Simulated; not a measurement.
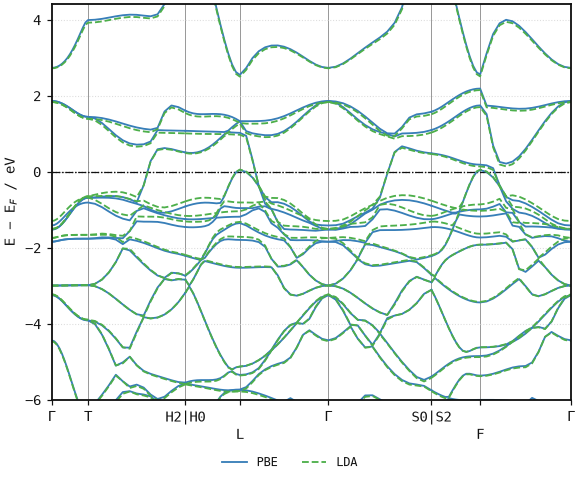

Band structures of CoPtO2, space group R-3m (No. 166), 4 atoms in the cell, by two methods on the same cell. Each is counted from its own Fermi level.

What changes from one method to the other?

Answer. Both give a metal. The 5 bands that come within 1 eV of the Fermi level differ by 0.08 eV on average and by 0.15 eV at most (between Γ and S0).

Settings. PBE: DFT PBE, scalar-relativistic, plane waves, PAW, no spin polarisation, 18×18×18 k mesh, 420 eV cutoff. LDA: DFT LDA, scalar-relativistic, plane waves, PAW, no spin polarisation, 18×18×18 k mesh, 420 eV cutoff, Gaussian smearing of 0.1 eV.

The run has no spin polarisation, so a magnetic state may lie lower. Spin-orbit coupling is left out, which matters for Pt.

Timing: of two timed runs behind this (inputs of 4 atoms), the shorter took 2.7 min of wall time and the longer 2.9 min, on one thread of Intel Xeon Platinum 8259CL (Skylake/Cascade Lake). The hosts were shared, and the program was a development build.
